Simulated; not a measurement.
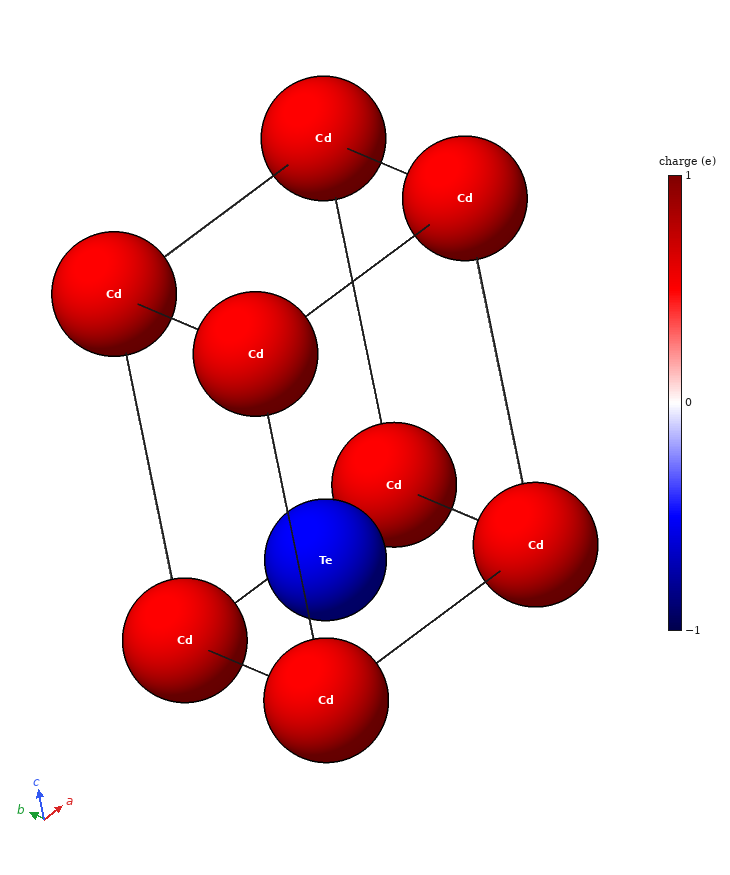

The image is a spheres-only drawing of a crystal, viewed slightly off an axis. The parallelepiped is the simulation cell. The atoms of this CdTe cell are coloured by their Bader charge.

Setup: DFT, PAW plane waves, PBE; plane waves up to 420 eV, a 7×7×7 mesh of k-points, Fermi-Dirac smearing of 0.024 eV, no spin polarisation.

What charges do the elements carry?

Answer. Most positive: Cd; most negative: Te. Charges: about Cd +0.5 e; Te -0.5 e.

Note that this is a structure as deposited in the Crystallography Open Database, scaled to 104.8 % of the listed volume, and that it hasn't been relaxed. It went into a calculation with the program.

The run behind this (2 atoms in its input) took 19 s of wall time on one thread (processor not recorded). The program was a development build.
